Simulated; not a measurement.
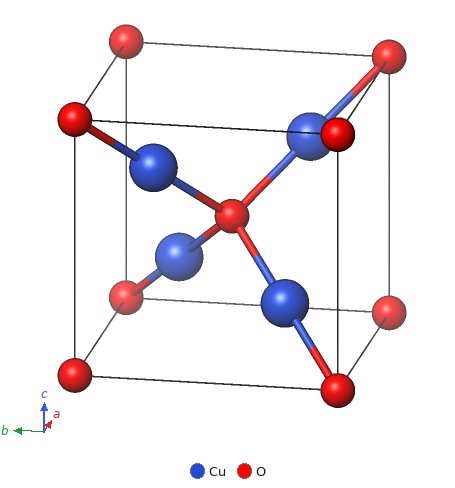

The crystal in a ball-and-stick representation, seen from a general direction. Atoms at the boundary of the simulation cell (the box) are drawn once for each face, edge or corner they touch.

Full input:
```yaml
crystal:
  lattice:
    - [4.0916798741, 0.0, 0.0]
    - [0.0, 4.0916798741, 0.0]
    - [0.0, 0.0, 4.0916798741]
  atoms:
    - { symbol: Cu, position: [0.25, 0.25, 0.25] }
    - { symbol: Cu, position: [0.25, 0.75, 0.75] }
    - { symbol: Cu, position: [0.75, 0.75, 0.25] }
    - { symbol: Cu, position: [0.75, 0.25, 0.75] }
    - { symbol: O, position: [0.0, 0.0, 0.0] }
    - { symbol: O, position: [0.5, 0.5, 0.5] }
basis:
  ecutwfc: 420
kpoints:
  mp_grid: { grid: [8, 8, 8] }
hamiltonian:
  xc: pbesol
scf:
  occupations: { method: gaussian, width: 0.02 }
output:
  forces: true
  stress: true
  eigenvalues: true
```
Run as:
```sh
dft run input.yaml --threads 2 --pin off --max-ram 5120MiB --backend cpu --events-out ev --progress --plain --runs-dir out
```

All computed values are from DFT PBEsol, scalar-relativistic, plane waves, PAW. Settings: plane-wave cutoff 420 eV, k-points on an 8×8×8 grid, Gaussian smearing of 0.02 eV, no spin polarisation.

### What is the band gap, if any?

A semiconductor at this level, with a gap of 0.70 eV on the k-mesh (the true edges may lie between mesh points, so the gap can be somewhat smaller).

### How far is the cell from zero pressure?

The computed pressure is 15.4 GPa (compressed: it would expand).

Provenance: a structure based on an entry of the Crystallography Open Database. The cell was then strained or its atoms displaced on purpose. It was the input of a calculation with the program.

At this level of theory the run's own cell isn't at rest (compressed, at 15 GPa), so its distances can differ from those at equilibrium, the more so the softer the solid.
